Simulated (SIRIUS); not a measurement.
## A series of single points on InPd

System: InPd (Pm-3m, 2 atoms in the cell).
Method: Kohn-Sham DFT of a periodic cell, PBEsol, dojo-sr-pbesol-0.4.1-standard, no spin polarisation (SIRIUS 7.12.0).

The 7 runs differ only in the geometry, by an even scaling of the cell at fixed fractional positions. The structure derives from a Materials Project entry.

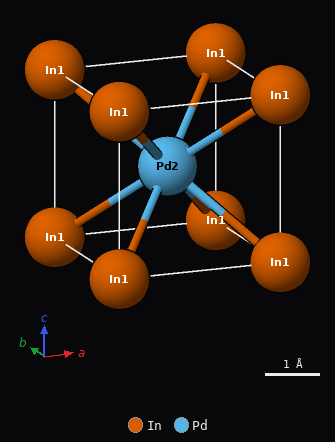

Figure 1. The structure of run 4 (ball-and-stick view of the cell of the calculation, seen slightly off an axis; atoms are numbered from 1 in the order of the input). An atom can appear more than once, as a periodic image.

## Input of run 4
```
{
  "control": {
    "processing_unit": "cpu",
    "verbosity": 2,
    "num_bands_to_print": 24,
    "print_forces": true,
    "print_stress": true
  },
  "parameters": {
    "electronic_structure_method": "pseudopotential",
    "xc_functionals": ["XC_GGA_X_PBE_SOL", "XC_GGA_C_PBE_SOL"],
    "gk_cutoff": 9.1,
    "pw_cutoff": 18.2,
    "ngridk": [8, 8, 8],
    "shiftk": [0, 0, 0],
    "smearing": "fermi_dirac",
    "smearing_width": 0.0018374661,
    "num_bands": 24,
    "num_mag_dims": 0,
    "num_dft_iter": 100,
    "energy_tol": 1e-08,
    "density_tol": 1e-06
  },
  "iterative_solver": {
    "type": "davidson",
    "min_tolerance": 1e-10
  },
  "mixer": {
    "type": "anderson",
    "beta": 0.7,
    "max_history": 8
  },
  "settings": {
    "tol_ne": 1e-10,
    "pseudo_grid_cutoff": 6.5
  },
  "unit_cell": {
    "lattice_vectors": [
      [1.0, 0.0, 0.0],
      [0.0, 1.0, 0.0],
      [0.0, 0.0, 1.0]
    ],
    "lattice_vectors_scale": 6.1829661455,
    "atom_coordinate_units": "lattice",
    "atom_types": ["In", "Pd"],
    "atom_files": {
      "Pd": "Pd.json",
      "In": "In.json"
    },
    "atoms": {
      "In": [
        [0.0, 0.0, 0.0]
      ],
      "Pd": [
        [0.5, 0.5, 0.5]
      ]
    }
  }
}
```

Command:
```bash
upf_to_json Pd.upf
upf_to_json In.upf
OMP_NUM_THREADS=1 sirius.scf --input=sirius.json --output=out.json --task=0
```

Lattice vectors (Å) and fractional positions of run 4:
```
   3.271885    0.000000    0.000000
   0.000000    3.271885    0.000000
   0.000000    0.000000    3.271885
In  0.000000  0.000000  0.000000
Pd  0.500000  0.500000  0.500000
```

Run 3 has the same physical settings and fractional positions; its lattice vectors (Å) are:
```
   3.249925    0.000000    0.000000
   0.000000    3.249925    0.000000
   0.000000    0.000000    3.249925
```

## Results, with one run withheld

```csv
run,volume per atom (Å³),"free energy per atom, from the lowest run given (meV)",pressure (GPa)
1,16.462,9.99,6.31
2,16.813,0.00,2.88
3,17.163,?,?
4,17.513,0.24,−2.76
5,17.863,8.82,−5.07
6,18.214,22.15,−7.09
7,18.564,39.58,−8.82
```

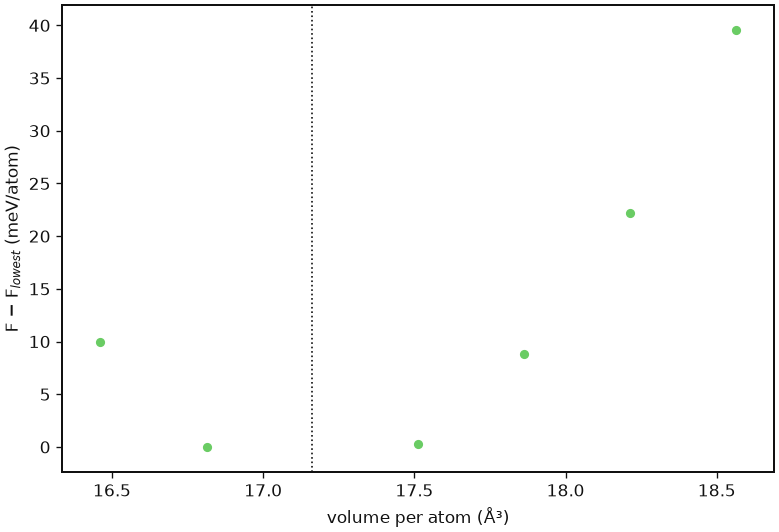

Figure 2. Free energy per atom of the runs given; the dotted line marks run 3.

What should run 3 give?

A cubic polynomial in V^(−2/3) (the Birch–Murnaghan form), fitted to the 6 runs given, misses them by under 0.01 meV per atom. With x = V^(−2/3) − 0.14810 Å⁻², it reads F = 0.82376 − 3299.7 x + 7.1228e+05 x² + 3.525e+06 x³ (meV per atom). At run 3 it gives −2.95 meV per atom, and the run itself gives −2.95. The slope of the fit gives a pressure −dF/dV of −0.12 GPa there, and the run prints −0.13 GPa. The fit has its minimum at 17.148 Å³ per atom, where V d²F/dV² gives 138 GPa: the bulk modulus at this level, since symmetry fixes the shape and the positions.

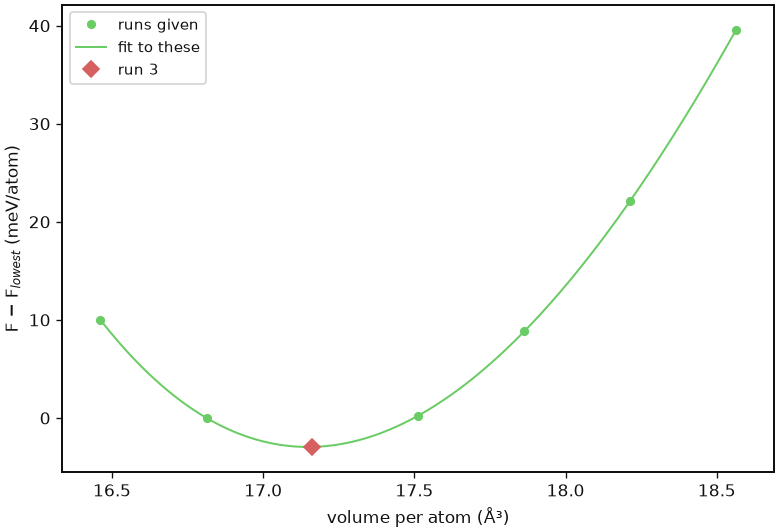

Figure 3. The fit and the withheld run.

## Some lines of the output (run 3)
```
[...]
[find] Efermi                         :       0.63013298
[find] Total energy                   :    -201.19786530 (Ha),    -402.39573059 (Ry)
[find] Free energy (E-TS)             :    -201.19823699 (Ha),    -402.39647399 (Ry)
[find] Efermi                         :       0.63013038
[find] Total energy                   :    -201.19786531 (Ha),    -402.39573063 (Ry)
[find] Free energy (E-TS)             :    -201.19823701 (Ha),    -402.39647403 (Ry)
[find] Efermi                         :       0.63013093
[find] Total energy                   :    -201.19786533 (Ha),    -402.39573065 (Ry)
[find] Free energy (E-TS)             :    -201.19823702 (Ha),    -402.39647405 (Ry)
[find] Efermi                         :       0.63013103
[find] Total energy                   :    -201.19786533 (Ha),    -402.39573066 (Ry)
[find] Free energy (E-TS)             :    -201.19823703 (Ha),    -402.39647406 (Ry)
[find] Efermi                         :       0.63013100
[find] Efermi                         :       0.63013102
```

Time and hardware: 7 timed runs behind this (PBEsol single point; inputs of 2 atoms) took 51 to 65 s of wall time each (median 53 s), on one thread of Intel Xeon Platinum 8259CL (Skylake/Cascade Lake). The hosts were shared with other jobs, which can slow a run.
